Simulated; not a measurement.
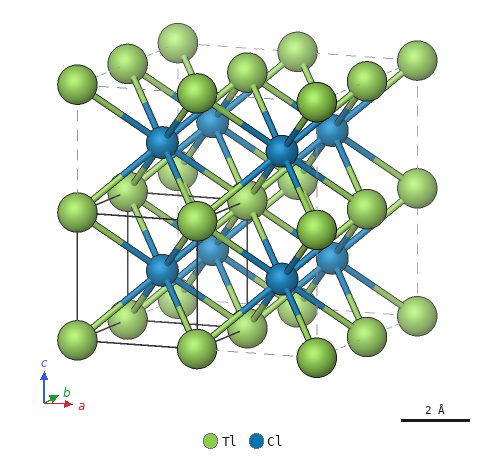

This ball-and-stick model is shown slightly off an axis. Solid lines give the conventional unit cell, repeated here 2×2×2 times. Cell: a = 3.834 Å, b = 3.834 Å, c = 3.834 Å, α = 90.00°, β = 90.00°, γ = 90.00°.

Summary of the structure:

The formula is TlCl. The lattice is primitive cubic and the space group Pm-3m (No. 221). In terms of structure types, this is caesium chloride (CsCl, B2) type. With Z = 1, the cell contains 1 Tl, 1 Cl. The coordination shell of Tl holds eight Cl in a cubic arrangement at about 3.3 Å. Each Cl atom is coordinated by eight Tl in a cubic arrangement at about 3.3 Å. The bonds build a three-dimensional framework.

Its origin is a structure as deposited in the Crystallography Open Database. Earlier steps of the study may have refined or changed the cell and positions. An electronic-structure calculation with the program was run on it.

Timing: a run of the calculation behind this (2 atoms in its input) took 2.7 s on one thread (processor not recorded). The program was a development build.
